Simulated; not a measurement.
Given this structure:

```cif
data_structure
_symmetry_space_group_name_H-M 'P 31 2 1'
_symmetry_Int_Tables_number 152
_cell_length_a 4.4518
_cell_length_b 4.4518
_cell_length_c 5.0508
_cell_angle_alpha 90.000
_cell_angle_beta 90.000
_cell_angle_gamma 120.000
_cell_volume 86.69
loop_
_atom_site_label
_atom_site_type_symbol
_atom_site_symmetry_multiplicity
_atom_site_Wyckoff_symbol
_atom_site_fract_x
_atom_site_fract_y
_atom_site_fract_z
_atom_site_occupancy
Se1 Se 3 a 0.22540 0.00000 0.33333 1
```

> Describe what this structure looks like.

The element is selenium. Space group: P3_121 (No. 152). Lattice: primitive hexagonal. The cell holds three atoms. Se sits among two Se in a bent arrangement at 2.42 Å. The bonds build Se chains along [001].

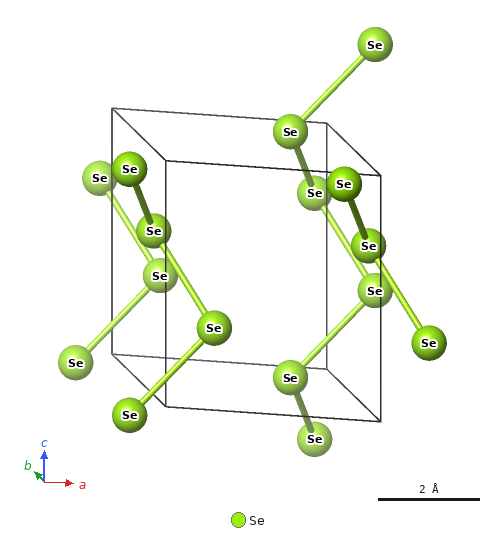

A ball-and-stick rendering, viewed slightly off an axis. The frame is the conventional unit cell; atoms at its boundary are shown with their periodic copies. Bonded atoms from the next cells complete the picture.

The cell started as a structure as deposited in the Crystallography Open Database. The cell was then strained or its atoms displaced on purpose. It was run through an electronic-structure code as a DFT input.

At this level of theory the run's own cell isn't at rest (stretched, at -4 GPa), so its distances can differ from those at equilibrium, the more so the softer the solid.

Run time: the run behind this (3 atoms in its input) took 86 s of wall time on one thread of Arm Neoverse V1, with a peak memory of 0.38 GiB. Launch command: `dft run input.yaml --threads 1 --pin off --max-ram 4096MiB --backend cpu --events-out ev --progress --plain --runs-dir out`. The host was shared with other jobs. The program was a development build.
